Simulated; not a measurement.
System: Al₂Au, space group Fm-3m (No. 225).

Starting cell:
```
Al Au
1.0
     0.00000    3.00149    3.00149
     3.00149    0.00000    3.00149
     3.00149    3.00149    0.00000
Al Au
2 1
Direct
  0.25000 0.25000 0.25000
  0.75000 0.75000 0.75000
  0.00000 0.00000 0.00000
```

One of the inputs:
```
crystal:
  lattice:
    - [0.0, 2.9711725643, 2.9711725643]
    - [2.9711725643, 0.0, 2.9711725643]
    - [2.9711725643, 2.9711725643, 0.0]
  atoms:
    - { symbol: Al, position: [0.25, 0.25, 0.25] }
    - { symbol: Al, position: [0.75, 0.75, 0.75] }
    - { symbol: Au, position: [0.0, 0.0, 0.0] }
basis:
  ecutwfc: 420
kpoints:
  mp_grid: { grid: [12, 12, 12] }
hamiltonian:
  xc: pbesol
scf:
  occupations: { method: gaussian, width: 0.1 }
output:
  forces: true
  stress: true
  eigenvalues: true
```

Launched with:
```bash
dft run input.yaml --threads 1 --pin off --max-ram 2560MiB --backend cpu --events-out ev --progress --plain --runs-dir out
```

Method: third-order Birch-Murnaghan fit to density functional energies at scaled volumes of the given relaxed cell, shape and atoms relaxed at each volume (as far as symmetry leaves them free); energies count from the fitted minimum; plane waves with PAW datasets, Γ-centred k mesh. Level: PBEsol, no spin polarisation.

- wave cutoff: 420 eV
- k mesh: 12×12×12
- occupations: Gaussian
- smearing width: 0.1 eV

Predict the energy above the minimum and pressure against volume. The volume takes the values 15.864, 16.404, 16.945, 17.486, 18.027, 18.568, 19.108, 19.830 Å³/atom.

A third-order Birch–Murnaghan fit gives V0 = 18.03 Å³/atom, B0 = 115 GPa and B′ = 4.7. The energy above the minimum is 118.6 meV/atom at volume 15.864 Å³/atom and 53.7 meV/atom at 19.830 Å³/atom; the lowest computed point is at volume 18.027 Å³/atom (0.0 meV/atom), in a single well. The pressure falls from 19.78 GPa at volume 15.864 Å³/atom to −8.71 GPa at 19.830 Å³/atom, and changes sign near 18.03 Å³/atom. The solid is metallic at every point.

```tsv
volume (Å³/atom)	energy above the minimum (meV/atom)	pressure (GPa)
15.864	118.6	19.78
16.404	62.7	13.52
16.945	26.2	8.23
17.486	6.2	3.76
18.027	0.0	0.00
18.568	5.5	-3.17
19.108	20.8	-5.83
19.830	53.7	-8.71
```

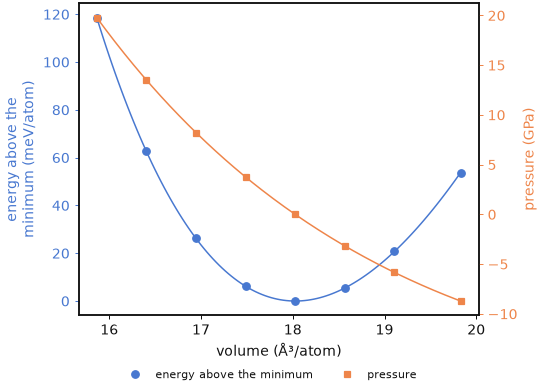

Wall times with 3 atoms in the input, where recorded: PBEsol single point (7 runs), 3 to 4.2 s each; PBEsol cell relaxation, 14 s. They ran on one thread of Arm Neoverse V1. The times give a sense of scale, and aren't a controlled comparison. The hosts were shared with other jobs. The program was a development build.
